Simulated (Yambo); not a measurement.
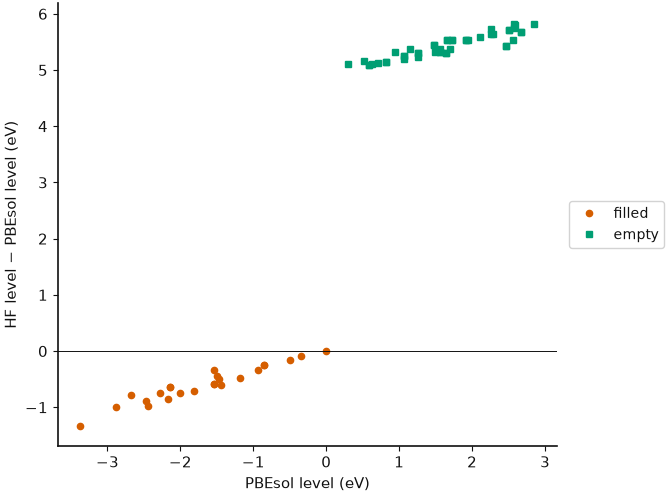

Change of each level from PBEsol to HF against its PBEsol energy, both sets counted from their own valence top. Levels over 8 eV under the top or 5 eV above the conduction bottom aren't drawn.

System: hexagonal-diamond (lonsdaleite-type) Si, space group P6_3/mmc (No. 194), 4 atoms in the cell; a = 3.831 Å, c = 6.333 Å (hexagonal axes). Starting point: PBEsol, PseudoDojo 0.4.1 SR PBEsol standard, no spin polarisation, no spin-orbit coupling, 6×6×4 k mesh, 490 eV cutoff, fixed occupations (Yambo). Many-body step: HF with cutoff of exchange and Vxc 36 Ry.

By how much does the gap open?

Over the k points that were corrected, the smallest gap goes from 0.30 eV in PBEsol (Γ to M) to 5.42 eV in HF (Γ to M), a change of +5.12 eV.

Is the correction a rigid shift of the empty levels?

Counted from the valence top, the lowest empty level moves by +5.32 eV at Γ, +5.12 eV at M and +5.53 eV at A; over the 24 points that were corrected the shifts run from +5.08 to +5.59 eV: a spread of 0.51 eV on a mean of 5.30 eV, so one scissor shift doesn't describe this level. Only two empty levels a point were corrected, so a higher one could drop under them. The top filled level also moves against the valence top, by −1.33 eV at K.

Is the valence band stretched or squeezed?

Down to 3.4 eV under the top, the filled levels drop by about 0.36 eV more for each eV of depth, so the valence band is stretched by about 36 %.

```csv
k point,PBEsol direct gap (eV),HF direct gap (eV)
Γ,0.94,6.26
M,1.75,7.47
A,2.66,8.53
```

Hartree-Fock has no screening and overstates gaps by far. The k mesh is thin for exact exchange. This isn't the form of Si at room conditions, which is diamond.

The Yambo run behind this (4 atoms in its input) took 30 s (wall time) on one thread of AMD EPYC 7R43 (Zen 3). The host was shared, so the time is rough. The ground-state run before it isn't counted.
